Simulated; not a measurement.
Given this structure:

```
O Co
1.0
     3.16739    0.00000    0.00000
    -1.58369    5.95756    0.00000
     0.00000    0.00000   26.76909
O Co
10 10
Direct
  0.87727 0.75455 0.28017
  0.53894 0.07788 0.35598
  0.27128 0.54255 0.37114
  0.93294 0.86589 0.44694
  0.66528 0.33056 0.46210
  0.32695 0.65389 0.53790
  0.05928 0.11856 0.55306
  0.72095 0.44190 0.62886
  0.45328 0.90656 0.64402
  0.11495 0.22990 0.71983
  0.39681 0.79363 0.32316
  0.12915 0.25830 0.33832
  0.79082 0.58163 0.41413
  0.52315 0.04630 0.42929
  0.18482 0.36964 0.50509
  0.91715 0.83430 0.52025
  0.57882 0.15764 0.59605
  0.31115 0.62231 0.61121
  0.97282 0.94565 0.68701
  0.70516 0.41031 0.70217
```

Question: Describe what this structure looks like.

Answer: Its composition is CoO. There are 20 atoms in the cell: 10 Co, 10 O. Taking every contact within bonding distance, one finds Co 3 to 4 (mean 3.7) and O 2 to 4 (mean 3.7). The contacts within bonding distance build CoO layers parallel to (001).

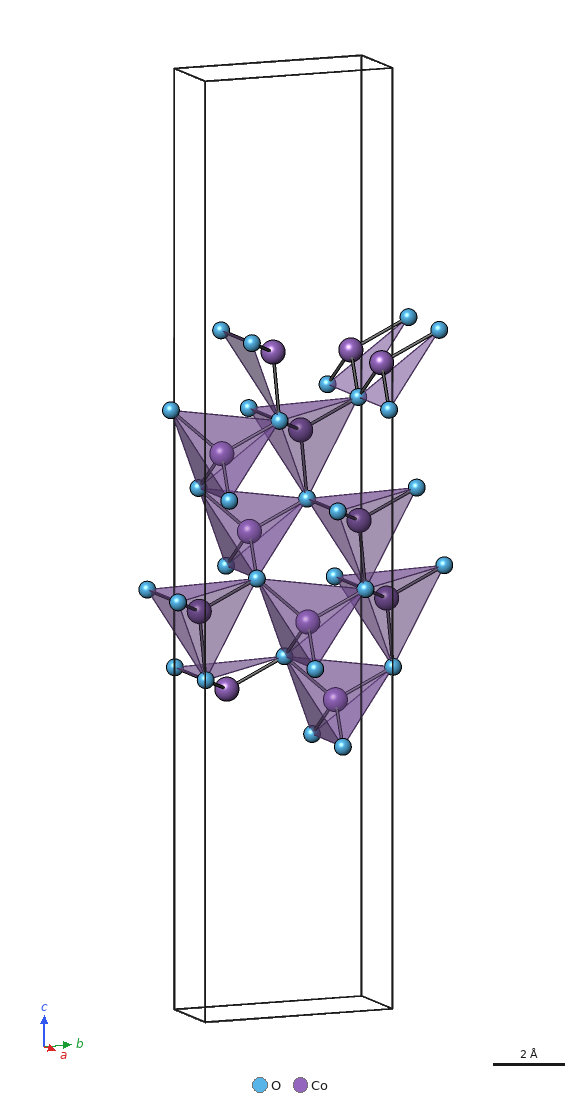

The crystal in a polyhedral representation, seen slightly off an axis. The frame is the simulation cell; atoms at its boundary are shown with their periodic copies. A few atoms beyond the faces are included. Colours: cobalt purple, oxygen blue.

The cell started as a structure based on an entry of the Materials Project, from which, or from its relaxed cell, a slab was cut. Earlier steps of the study may have refined or changed the cell and positions. It was set up as input for a calculation with the program.

Run time: the PBE single point behind this (20 atoms in its input) was stopped at its time limit after 44 min of wall time on 2 threads of Intel Xeon at 2.7 GHz, with a peak memory of 4.4 GiB. Command: `dft run input.yaml --threads 2 --pin off --max-ram 5120MiB --backend cpu --events-out ev --progress --plain --runs-dir out`. The host was shared with other jobs. The program was a development build.
